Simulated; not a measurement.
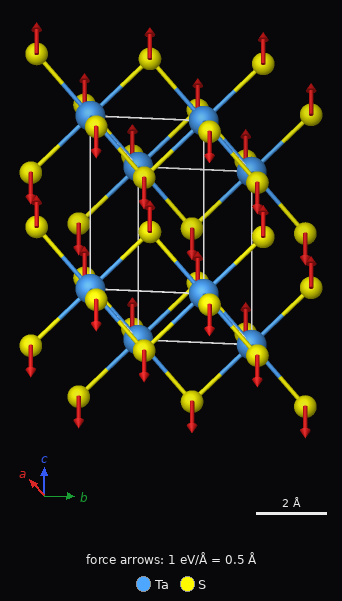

A changed version of crystalline TaS2 (set up in P-3m1), with the computed forces as red arrows. Besides, all lengths are scaled by −2.0 % (volume −6.0 %). The picture is a ball-and-stick view of the cell of the calculation, seen from a free direction.

Method: DFT, PBEsol, all-electron PAW with datasets made for the crystal, scalar-relativistic. Settings: plane-wave cutoff 420 eV; k-point mesh 8 × 8 × 4; occupations fermi dirac; smearing width 0.02 eV; no spin polarisation.

Describe the distortion and the response.

Answer. The atoms keep their fractional coordinates. No relaxation follows. The energy rises by 65.5 meV per atom. Pressure: 4.3 GPa before, 14.7 GPa after. The principal stresses (compression positive) are 18.2 GPa along c and 12.9 GPa across it. The largest forces, 2.1 eV/Å, act on 2 S atoms of the calculation's cell. Some distances before and after: S–Ta 2.426 → 2.377 Å. The space group stays P-3m1 (No. 164).

Limits of the set-up: without a dispersion correction the spacing of layers or molecules that only dispersion holds together is unreliable.

Of two timed runs behind this (inputs of 3 atoms), the shorter needed 7.9 s of wall time and the longer 16 s, on one thread of Intel Xeon 6975P-C (Granite Rapids). Launch command: `dft run input.yaml --threads 1 --pin off --max-ram 4096MiB --backend cpu --events-out ev --progress --plain --runs-dir out`. The hosts were shared with other jobs. The program was a development build.
